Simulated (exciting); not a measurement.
# TlCl (Pm-3m) in exciting: single point with PBE

Aim: the single point of TlCl with PBE.

Everything below comes from runs of exciting sodium. Logs are shortened: lines on timing, memory, paths and dates and some standing lists are left out, and cuts for length are marked.

**1. The crystal as given**

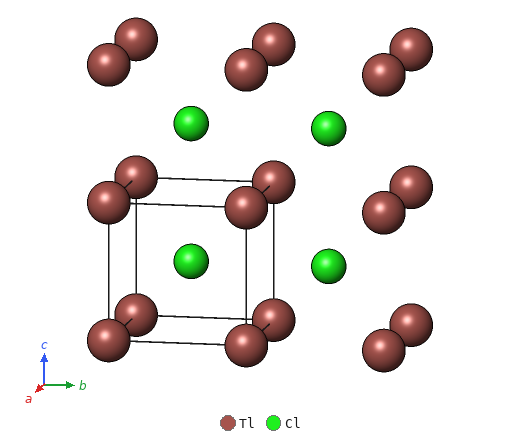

The structure, seen slightly off an axis (thallium brown, chlorine green).

**2. Single point, PBE**

The input, input.xml:

```xml
<input>
  <title>TlCl</title>
  <structure speciespath="./" tshift="false">
    <crystal scale="1">
      <basevect>7.245209961815 0.000000000000 0.000000000000</basevect>
      <basevect>0.000000000000 7.245209961815 0.000000000000</basevect>
      <basevect>0.000000000000 0.000000000000 7.245209961815</basevect>
    </crystal>
    <species speciesfile="Tl.xml" rmt="2.3">
      <atom coord="0.000000000000 0.000000000000 0.000000000000"/>
    </species>
    <species speciesfile="Cl.xml" rmt="1.9">
      <atom coord="0.500000000000 0.500000000000 0.500000000000"/>
    </species>
  </structure>
  <groundstate do="fromscratch" ngridk="7 7 7" rgkmax="7.5" gmaxvr="14" lmaxapw="10" lmaxmat="10" lmaxvr="8" xctype="GGA_PBE" stype="Gaussian" swidth="0.00040424" nempty="10" ValenceRelativity="iora*" epsengy="1e-05" epspot="1e-05" maxscl="60" tforce="true" outputlevel="low"/>
  <properties>
    <chargedensityplot>
      <plot3d>
        <box grid="20 20 20">
          <origin coord="0 0 0"/>
          <point coord="1 0 0"/>
          <point coord="0 1 0"/>
          <point coord="0 0 1"/>
        </box>
      </plot3d>
    </chargedensityplot>
    <elfplot>
      <plot3d>
        <box grid="20 20 20">
          <origin coord="0 0 0"/>
          <point coord="1 0 0"/>
          <point coord="0 1 0"/>
          <point coord="0 0 1"/>
        </box>
      </plot3d>
    </elfplot>
    <exccplot>
      <plot3d>
        <box grid="20 20 20">
          <origin coord="0 0 0"/>
          <point coord="1 0 0"/>
          <point coord="0 1 0"/>
          <point coord="0 0 1"/>
        </box>
      </plot3d>
    </exccplot>
  </properties>
</input>
```

Potentials or basis: all-electron LAPW+lo, shipped species files, valence relativity iora*.

Launch:

```
> OMP_NUM_THREADS=1 exciting_smp
```

INFO.OUT:

```text
================================================================================
EXCITING SODIUM started
[... 10 lines left out ...]

 Lattice vectors (cartesian) :
      7.2452099618      0.0000000000      0.0000000000
      0.0000000000      7.2452099618      0.0000000000
      0.0000000000      0.0000000000      7.2452099618

 Reciprocal lattice vectors (cartesian) :
      0.8672192166      0.0000000000      0.0000000000
      0.0000000000      0.8672192166      0.0000000000
      0.0000000000      0.0000000000      0.8672192166

 Unit cell volume                           :     380.3232947859
 Brillouin zone volume                      :       0.6522088361

 Species :    1 (Tl)
     parameters loaded from                 :    Tl.xml
     name                                   :    thallium

     atomic positions (lattice) :
       1 :   0.00000000  0.00000000  0.00000000

 Species :    2 (Cl)
     parameters loaded from                 :    Cl.xml
     name                                   :    chlorine

     atomic positions (lattice) :
       1 :   0.50000000  0.50000000  0.50000000

 Total number of atoms per unit cell        :       2

 Spin treatment                             :    spin-unpolarised

 Number of Bravais lattice symmetries       :      48
 Number of crystal symmetries               :      48

 k-point grid                               :       7    7    7
 Total number of k-points                   :      20
 k-point set is reduced with crystal symmetries

 R^MT_min * |G+k|_max (rgkmax)              :       7.50000000

 G-vector grid sizes                        :      36    36    36
 Total number of G-vectors                  :   17557

 Total nuclear charge                       :     -98.00000000
 Total electronic charge                    :      98.00000000

 Number of empty states                     :      10
 Total number of valence states             :      24

 Exchange-correlation type                  :      20
     Perdew-Burke-Ernzerhof, Phys. Rev. Lett. 77, 3865 (1996)
     Generalised gradient approximation (GGA)

 Smearing scheme                            :    Gaussian
 Smearing width                             :       0.00040424

++++++++++++++++++++++++++++++++++++++++++++++++++++++++++++++++++++++++++++++++
+ Ending initialization                                                        +
++++++++++++++++++++++++++++++++++++++++++++++++++++++++++++++++++++++++++++++++

********************************************************************************
* Groundstate module started                                                   *
********************************************************************************
 Output level for this task is set to low

++++++++++++++++++++++++++++++++++++++++++++++++++++++++++++++++++++++++++++++++
[... 5 lines left out ...]
+ SCF iteration number :    1                                                  +
++++++++++++++++++++++++++++++++++++++++++++++++++++++++++++++++++++++++++++++++
 Total energy                               :    -20743.14302616
 _______________________________________________________________
 Fermi energy                               :         0.14429299
 DOS at Fermi energy (states/Ha/cell)       :         0.00000000
 Electron charge: Core leakage              :         0.00087306

 Estimated fundamental gap                  :         0.11836630
        valence-band maximum at    4      0.4286  0.0000  0.0000
     conduction-band minimum at    4      0.4286  0.0000  0.0000

++++++++++++++++++++++++++++++++++++++++++++++++++++++++++++++++++++++++++++++++
+ SCF iteration number :    2                                                  +
++++++++++++++++++++++++++++++++++++++++++++++++++++++++++++++++++++++++++++++++
 Total energy                               :    -20747.77124535
 _______________________________________________________________
 Fermi energy                               :         0.14899979
 DOS at Fermi energy (states/Ha/cell)       :         0.00000000
 Electron charge: Core leakage              :         0.00086740

 Estimated fundamental gap                  :         0.10478667
        valence-band maximum at    4      0.4286  0.0000  0.0000
     conduction-band minimum at    4      0.4286  0.0000  0.0000

 RMS change in effective potential (target) :  0.575315E-01  ( 0.100000E-04)
 Absolute change in total energy   (target) :   4.62822      ( 0.100000E-04)
 Charge distance                   (target) :  0.349451E-02  ( 0.100000E-04)
 Abs. change in max-nonIBS-force   (target) :   0.00000      ( 0.500000E-04)

++++++++++++++++++++++++++++++++++++++++++++++++++++++++++++++++++++++++++++++++
+ SCF iteration number :    3                                                  +
++++++++++++++++++++++++++++++++++++++++++++++++++++++++++++++++++++++++++++++++
 Total energy                               :    -20749.44498720
 _______________________________________________________________
 Fermi energy                               :         0.15109298
 DOS at Fermi energy (states/Ha/cell)       :         0.00000000
 Electron charge: Core leakage              :         0.00086578

 Estimated fundamental gap                  :         0.09757996
        valence-band maximum at    4      0.4286  0.0000  0.0000
     conduction-band minimum at    4      0.4286  0.0000  0.0000

 RMS change in effective potential (target) :  0.390268E-01  ( 0.100000E-04)
 Absolute change in total energy   (target) :   1.67374      ( 0.100000E-04)
 Charge distance                   (target) :  0.174294E-02  ( 0.100000E-04)
 Abs. change in max-nonIBS-force   (target) :   0.00000      ( 0.500000E-04)
[... 181 lines left out ...]
++++++++++++++++++++++++++++++++++++++++++++++++++++++++++++++++++++++++++++++++
+ SCF iteration number :   14                                                  +
++++++++++++++++++++++++++++++++++++++++++++++++++++++++++++++++++++++++++++++++
 Total energy                               :    -20750.14482606
 _______________________________________________________________
 Fermi energy                               :         0.14940099
 DOS at Fermi energy (states/Ha/cell)       :         0.00000000
 Electron charge: Core leakage              :         0.00086456

 Estimated fundamental gap                  :         0.09358925
        valence-band maximum at    4      0.4286  0.0000  0.0000
     conduction-band minimum at    4      0.4286  0.0000  0.0000

 RMS change in effective potential (target) :  0.212660E-08  ( 0.100000E-04)
 Absolute change in total energy   (target) :  0.146915E-05  ( 0.100000E-04)
 Charge distance                   (target) :  0.396012E-09  ( 0.100000E-04)
 Abs. change in max-nonIBS-force   (target) :   0.00000      ( 0.500000E-04)

++++++++++++++++++++++++++++++++++++++++++++++++++++++++++++++++++++++++++++++++
+ SCF iteration number :   15                                                  +
++++++++++++++++++++++++++++++++++++++++++++++++++++++++++++++++++++++++++++++++
 Total energy                               :    -20750.14482761
 _______________________________________________________________
 Fermi energy                               :         0.14940099
 DOS at Fermi energy (states/Ha/cell)       :         0.00000000
 Electron charge: Core leakage              :         0.00086456

 Estimated fundamental gap                  :         0.09358925
        valence-band maximum at    4      0.4286  0.0000  0.0000
     conduction-band minimum at    4      0.4286  0.0000  0.0000

 RMS change in effective potential (target) :  0.277141E-08  ( 0.100000E-04)
 Absolute change in total energy   (target) :  0.154268E-05  ( 0.100000E-04)
 Charge distance                   (target) :  0.545233E-09  ( 0.100000E-04)
 Abs. change in max-nonIBS-force   (target) :   0.00000      ( 0.500000E-04)

++++++++++++++++++++++++++++++++++++++++++++++++++++++++++++++++++++++++++++++++
| Convergency criteria checked for the last 2 iterations                       +
| Convergence targets achieved. Performing final SCF iteration                 +
++++++++++++++++++++++++++++++++++++++++++++++++++++++++++++++++++++++++++++++++
 Total energy                               :    -20750.14482703
 _______________________________________________________________
 Fermi energy                               :         0.14940099
 DOS at Fermi energy (states/Ha/cell)       :         0.00000000
 Electron charge: Core leakage              :         0.00086456

 Estimated fundamental gap                  :         0.09358925
        valence-band maximum at    4      0.4286  0.0000  0.0000
     conduction-band minimum at    4      0.4286  0.0000  0.0000

++++++++++++++++++++++++++++++++++++++++++++++++++++++++++++++++++++++++++++++++
+ Self-consistent loop stopped                                                 +
++++++++++++++++++++++++++++++++++++++++++++++++++++++++++++++++++++++++++++++++
 STATE.OUT is written

--------------------------------------------------------------------------------
- Writing atomic positions and forces                                          -
--------------------------------------------------------------------------------

 Atomic positions (lattice) :
 atom     1  Tl  :     0.00000000    0.00000000    0.00000000
 atom     2  Cl  :     0.50000000    0.50000000    0.50000000

 Total atomic forces including IBS (cartesian) :
 atom     1  Tl  :     0.00000000    0.00000000    0.00000000
 atom     2  Cl  :     0.00000000   -0.00000000    0.00000000

 Atomic force components including IBS (cartesian) :
 atom     1  Tl  :    -0.00000000    0.00000000    0.00000000   HF force
                 :     0.00000000   -0.00000000    0.00000000   core correction
                 :    -0.00000000    0.00000000    0.00000000   IBS correction
 atom     2  Cl  :     0.00000000    0.00000000    0.00000000   HF force
                 :    -0.00000000    0.00000000    0.00000000   core correction
                 :     0.00000000    0.00000000    0.00000000   IBS correction

********************************************************************************
* Groundstate module stopped                                                   *
********************************************************************************

--------------------------------------------------------------------------------
- CAUTION! Warnings have been written in file WARNING.OUT !                    -
--------------------------------------------------------------------------------
================================================================================
| EXCITING SODIUM stopped                                                      =
================================================================================
```

It took 1.9 min on 1 thread of Arm Neoverse V1, shared host; peak memory 0.15 GiB.

What came out:

```yaml
Free_energy: -564640.2055 eV
Band_gap_on_the_k_mesh: 2.55 eV, direct
```

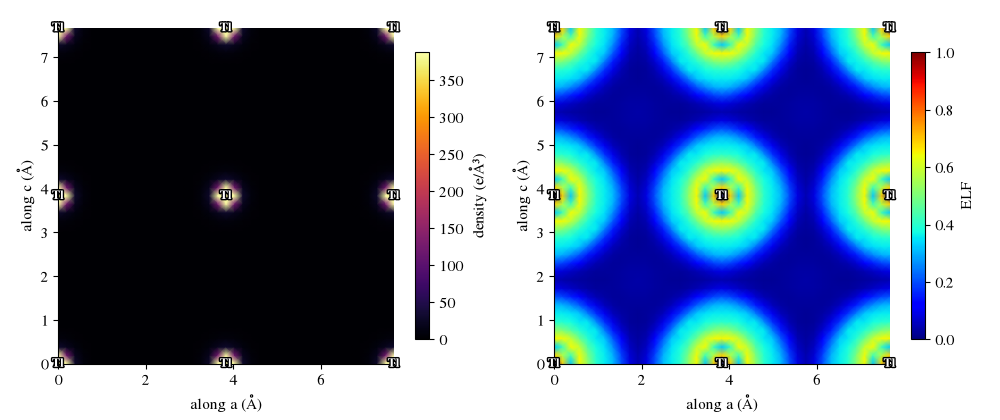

Density (left) and ELF (right) in the ac plane at y = 0.000 (fractional), which holds Tl. Only atoms in the plane are labelled; the density scale stops at 387.75 e/Å³.

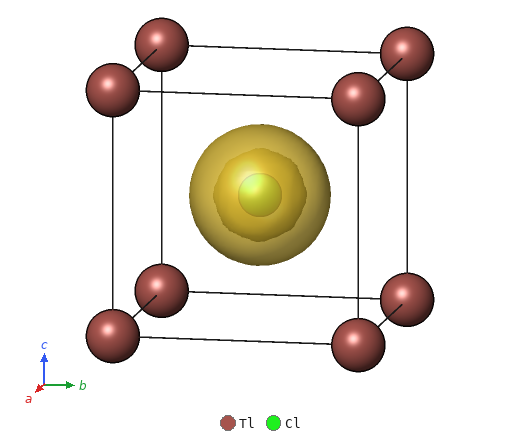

Surface of ELF = 0.80, just under the lower of the main maxima, in one cell; it is cut at the cell's faces.

The highest ELF values outside the cores: 0.86 in the shell around Cl, 0.8 Å from Cl.

Caveat: spin-orbit coupling is left out, which moves the levels of the heavy elements; an odd mesh through Γ misses points on the zone boundary, where band edges often lie.
